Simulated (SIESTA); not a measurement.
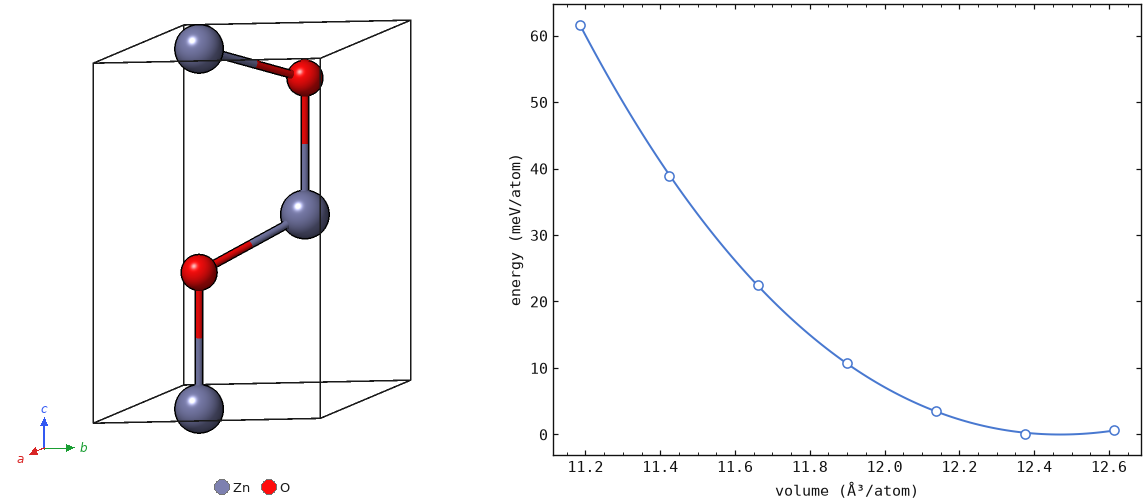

**Figure.** Energy against volume for ZnO, space group P6_3mc (No. 186). The conventional cell is drawn beside the plot.

A third-order Birch–Murnaghan fit gives V0 = 12.47 Å³/atom, B0 = 119 GPa and B′ = 5.3. The energy is 61.65 meV/atom at volume 11.19 Å³/atom and 0.67 meV/atom at 12.61 Å³/atom; the lowest computed point is at volume 12.38 Å³/atom (0.13 meV/atom).

Method: DFT in numerical atomic orbitals with pseudopotentials, no spin polarisation; energies at scaled volumes of the given cell, shape and fractions fixed, counted from the fit's minimum, third-order Birch-Murnaghan fit (SIESTA 5.4.2). Level: PBE.

- k mesh: 9×9×5
- occupations: Fermi–Dirac
- smearing width: 0.05 eV
- potentials: SG15 1.2, converted to PSML, two zetas o semicore shells or PseudoDojo by element
- program settings: basis DZP, mesh cutoff 800 Ry

The given structure:
```cif
data_structure
_symmetry_space_group_name_H-M 'P 1'
_symmetry_Int_Tables_number 1
_cell_length_a 3.2493
_cell_length_b 3.2493
_cell_length_c 5.2057
_cell_angle_alpha 90.000
_cell_angle_beta 90.000
_cell_angle_gamma 120.000
_cell_volume 47.60
loop_
_atom_site_label
_atom_site_type_symbol
_atom_site_fract_x
_atom_site_fract_y
_atom_site_fract_z
_atom_site_occupancy
Zn1 Zn 0.66667 0.33333 0.00000 1
Zn2 Zn 0.33333 0.66667 0.50000 1
O1 O 0.33333 0.66667 0.87901 1
O2 O 0.66667 0.33333 0.37901 1
```

Note: the atomic fractions, and in a volume scan the shape, are frozen while scaling, which makes layered, chain and framework solids too stiff.

Time and hardware: the PBE equation of state behind this (4 atoms in its input) needed 2.5 min of wall time on one thread of AMD EPYC 9R45 (Zen 5). The host was shared with other jobs.
